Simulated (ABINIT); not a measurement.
Run report: CdS, optical-spectrum calculation (part 1 of 2)

CdS (F-43m, 2 atoms in the cell), computed with Kohn-Sham DFT of a periodic cell, PBEsol, PseudoDojo NC SR PBEsol v0.4.1 standard, no spin polarisation (ABINIT 10.8.3).

The structure derives from an entry of the Crystallography Open Database.

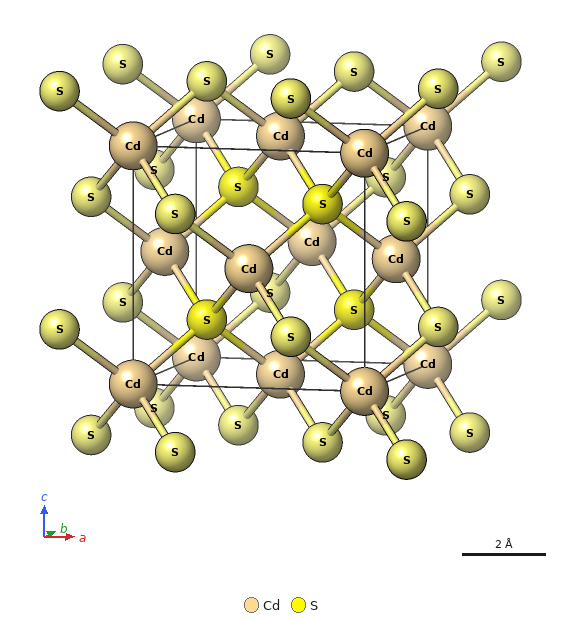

The input geometry (ball-and-stick view of the cell 4 times as large as that of the calculation, set on its symmetry axes, seen slightly off an axis; neighbours outside the cell are drawn fainter). Near neighbours in the crystal (not all of them lie inside the picture): Cd has 4 S at 2.53 Å; S has 4 Cd at 2.53 Å.

## Results in brief

| quantity | value |
| --- | --- |
| outcome | converged |
| space group (tolerance 0.01 Å) | F-43m (216) |
| electrons treated | 26 |
| free energy | −5068.6872 eV |
| Fermi energy of the self-consistent step | 4.216 eV |
| pressure | −0.58 GPa |
| largest force (length of the vector) | under 0.001 eV/Å |
| hardware | 1 thread of Arm Neoverse V1, 24 GiB of memory available, shared host |

Points of doubt noted for this run: second order with scissor.

## Input
```
ndtset 3

pp_dirpath "./"
pseudos "Cd.upf, S.upf"

acell 7.7942771716 7.7942771716 7.7942771716
rprim
     0.0000000000     0.7071067812     0.7071067812
     0.7071067812     0.0000000000     0.7071067812
     0.7071067812     0.7071067812     0.0000000000
ntypat 2
znucl 48 16
natom 2
typat 1 2
xred
            0.0            0.0            0.0
            3/4            3/4            3/4

ecut 1278.935154 eV

ngkpt 6 6 6
nshiftk 4
shiftk
     0.5000000000     0.5000000000     0.5000000000
     0.5000000000     0.0000000000     0.0000000000
     0.0000000000     0.5000000000     0.0000000000
     0.0000000000     0.0000000000     0.5000000000
istwfk *1

ixc -116133

occopt 1

nstep 80
diemac 6.0

iomode 3
prteig 0
prtebands 0

nband1 13
tolvrs1 1.0e-12
prtden1 1
prtwf1 0
kptopt1 1

iscf2 -2
getden2 1
nband2 29
nbdbuf2 4
tolwfr2 1.0e-12
nstep2 120
prtden2 0
kptopt2 1

optdriver3 8
wfk_task3 "wfk_optics_fullbz"
getwfk3 2
nband3 25
kptopt3 1
prtevk3 1
inclvkb3 2
```

## File optic.abi
```
&FILES
 ddkfile_1 = 'runo_DS3_1_EVK.nc',
 ddkfile_2 = 'runo_DS3_2_EVK.nc',
 ddkfile_3 = 'runo_DS3_3_EVK.nc',
 wfkfile = 'runo_DS3_WFK.nc'
/
&PARAMETERS
 broadening = 0.007350,
 domega = 0.002,
 maxomega = 0.8,
 scissor = 0.018375,
 tolerance = 0.002
/
&COMPUTATIONS
 num_lin_comp = 1,
 lin_comp = 11,
 num_nonlin_comp = 1,
 nonlin_comp = 123
/
```

Command:
```bash
abinit run.abi > log 2>&1
optic optic.abi > optic.log 2>&1
```

## What the program printed
```
.Version 10.8.3 of ABINIT
 DATASET    1 : space group F-4 3 m (#216); Bravais cF (face-center cubic)
================================================================================
 Values of the parameters that define the memory need for DATASET  1.
     intxc =       0    ionmov =       0      iscf =       7    lmnmax =       6
     lnmax =       6     mgfft =      50  mpssoang =       3    mqgrid =    3001
     natom =       2  nloc_mem =       1    nspden =       1   nspinor =       1
    nsppol =       1      nsym =      24    n1xccc =    2501    ntypat =       2
    occopt =       1   xclevel =       2
       mpw =        5168          nfft =      125000          nkpt =          28
================================================================================
================================================================================

 DATASET    2 : space group F-4 3 m (#216); Bravais cF (face-center cubic)
================================================================================
 Values of the parameters that define the memory need for DATASET  2.
     intxc =       0    ionmov =       0      iscf =      -2    lmnmax =       6
     lnmax =       6     mgfft =      50  mpssoang =       3    mqgrid =    3001
     natom =       2  nloc_mem =       1    nspden =       1   nspinor =       1
    nsppol =       1      nsym =      24    n1xccc =    2501    ntypat =       2
    occopt =       1   xclevel =       2
       mpw =        5168          nfft =      125000          nkpt =          28
================================================================================
================================================================================

 DATASET    3 : space group F-4 3 m (#216); Bravais cF (face-center cubic)
================================================================================
 Values of the parameters that define the memory need for DATASET  3.
     intxc =       0    ionmov =       0      iscf =       7    lmnmax =       6
     lnmax =       6     mgfft =      50  mpssoang =       3    mqgrid =    3001
     natom =       2  nloc_mem =       1    nspden =       1   nspinor =       1
    nsppol =       1      nsym =      24    n1xccc =    2501    ntypat =       2
    occopt =       1   xclevel =       2
       mpw =        5168          nfft =      125000          nkpt =          28
================================================================================
================================================================================

--------------------------------------------------------------------------------
------------- Echo of variables that govern the present computation ------------
--------------------------------------------------------------------------------
 -outvars: echo values of preprocessed input variables --------
            acell      7.7942771716E+00  7.7942771716E+00  7.7942771716E+00 Bohr
              amu      1.12411000E+02  3.20660000E+01
           diemac      6.00000000E+00
             ecut      4.70000000E+01 Hartree
           getden1          0
           getden2          1
           getden3          0
           getwfk1          0
           getwfk2          0
           getwfk3          2
             iscf1          7
             iscf2         -2
             iscf3          7
              ixc     -116133
           jdtset        1    2    3
         kptrlatt        6   -6    6     -6    6    6     -6   -6    6
          kptrlen      6.61366349E+01
            natom           2
            nband1         13
            nband2         29
            nband3         25
           nbdbuf1          0
           nbdbuf2          4
           nbdbuf3          0
           ndtset           3
            ngfft          50      50      50
             nkpt          28
            nstep1         80
            nstep2        120
            nstep3         80
             nsym          24
           ntypat           2
        optdriver1          0
        optdriver2          0
        optdriver3          8
           prtden1          1
           prtden2          0
           prtden3          1
        prtebands           0
           prteig           0
           prtevk1          0
           prtevk2          0
           prtevk3          1
            prtwf1          0
            prtwf2          1
            prtwf3          1
            rprim      0.0000000000E+00  7.0710678120E-01  7.0710678120E-01
                       7.0710678120E-01  0.0000000000E+00  7.0710678120E-01
                       7.0710678120E-01  7.0710678120E-01  0.0000000000E+00
           shiftk      5.00000000E-01  5.00000000E-01  5.00000000E-01
          spgroup         216
           tolvrs1     1.00000000E-12
           tolvrs2     0.00000000E+00
           tolvrs3     0.00000000E+00
           tolwfr1     0.00000000E+00
           tolwfr2     1.00000000E-12
           tolwfr3     0.00000000E+00
            typat      1  2
         wfk_task1          0
         wfk_task2          0
         wfk_task3          7
           xangst      0.0000000000E+00  0.0000000000E+00  0.0000000000E+00
                       4.3747499971E+00  4.3747499971E+00  4.3747499971E+00
            xcart      0.0000000000E+00  0.0000000000E+00  0.0000000000E+00
                       8.2670793639E+00  8.2670793639E+00  8.2670793639E+00
             xred      0.0000000000E+00  0.0000000000E+00  0.0000000000E+00
                       7.5000000000E-01  7.5000000000E-01  7.5000000000E-01
            znucl       48.00000   16.00000

================================================================================

 chkinp: Checking input parameters for consistency, jdtset=   1.

 chkinp: Checking input parameters for consistency, jdtset=   2.

 chkinp: Checking input parameters for consistency, jdtset=   3.

================================================================================
== DATASET  1 ==================================================================

--- !DatasetInfo
iteration_state: {dtset: 1, }
dimensions: {natom: 2, nkpt: 28, mband: 13, nsppol: 1, nspinor: 1, nspden: 1, mpw: 5168, }
cutoff_energies: {ecut:  47.0, pawecutdg:  -1.0, }
electrons: {nelect:   2.60000000E+01, charge:   0.00000000E+00, occopt:   1.00000000E+00, tsmear:   1.00000000E-02, }
meta: {optdriver: 0, ionmov: 0, optcell: 0, iscf: 7, paral_kgb: 0, }
...

 Real(R)+Recip(G) space primitive vectors, cartesian coordinates (Bohr,Bohr^-1):
 R(1)=  0.0000000  5.5113862  5.5113862  G(1)= -0.0907213  0.0907213  0.0907213
 R(2)=  5.5113862  0.0000000  5.5113862  G(2)=  0.0907213 -0.0907213  0.0907213
 R(3)=  5.5113862  5.5113862  0.0000000  G(3)=  0.0907213  0.0907213 -0.0907213
 Unit cell volume ucvol=  3.3482088E+02 bohr^3
 Angles (23,13,12)=  6.00000000E+01  6.00000000E+01  6.00000000E+01 degrees

 getcut: wavevector=  0.0000  0.0000  0.0000  ngfft=  50  50  50
         ecut(hartree)=     47.000   => boxcut(ratio)=   2.07948

--- Pseudopotential description ------------------------------------------------
- pspini: atom type   1  psp file is ./Cd.upf
  48.00000  20.00000  180301                  znucl, zion, pspdat
12 -116133 2 -1 1368                          pspcod,pspxc,lmax,lloc,mmax
     nproj     2     2     2

- pspini: atom type   2  psp file is ./S.upf
  16.00000   6.00000  180301                  znucl, zion, pspdat
12 -116133 2 -1 1146                          pspcod,pspxc,lmax,lloc,mmax
     nproj     2     2     2

   8.31628107E+02                                ecore*ucvol(ha*bohr**3)
--------------------------------------------------------------------------------

================================================================================

--- !BeginCycle
iteration_state: {dtset: 1, }
solver: {iscf: 7, nstep: 80, nline: 4, wfoptalg: 0, }
tolerances: {tolvrs: 1.00E-12, }
...
```
